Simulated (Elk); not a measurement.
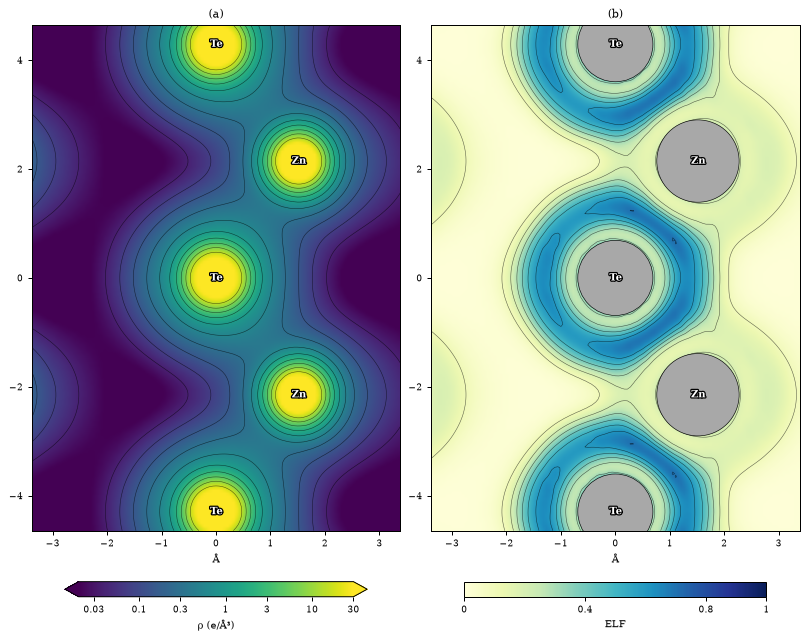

Figure 1: ZnTe. (a) electron density; (b) ELF on the (011) plane of the conventional cell. Grey discs cover the atomic cores in the ELF map.

Space group F-43m.

Theory: Elk Kohn-Sham DFT of a periodic cell, PBE, APW+lo converged (Elk).

```
CELL_PARAMETERS angstrom
6.07000 0.00000 0.00000
0.00000 0.00000 -6.07000
0.00000 6.07000 0.00000
ATOMIC_POSITIONS crystal
Te 0.75000 0.75000 0.25000
Te 0.25000 0.75000 0.75000
Te 0.25000 0.25000 0.25000
Te 0.75000 0.25000 0.75000
Zn 0.50000 0.50000 0.00000
Zn 0.00000 0.50000 0.50000
Zn 0.00000 0.00000 0.00000
Zn 0.50000 0.00000 0.50000
```

What does the map show?

- The plane passes through Te and Zn nuclei.
- Zn–Te (2.63 Å): the density is about 0.42 e/Å³ at the midpoint; the ELF peaks at about 0.70 in the valence shell of Te, 1.2 Å from its nucleus, and drops to about 0.15 between the two atoms.
- Between the atoms the lowest density in this plane is 0.01 e/Å³.

Does the calculation make it a metal, or give it a gap?

It is gapped, with a Kohn–Sham gap of 1.3 eV on the k-point mesh (the band edges may lie off the mesh, which would make the gap smaller).

Time and hardware: the PBE single point behind this (2 atoms in its input) took 4.3 min on 4 threads of Intel Xeon at 2.5 GHz (Skylake/Cascade Lake). Launch command: `OMP_NUM_THREADS=4 elk`. The host was shared, so the time is rough.
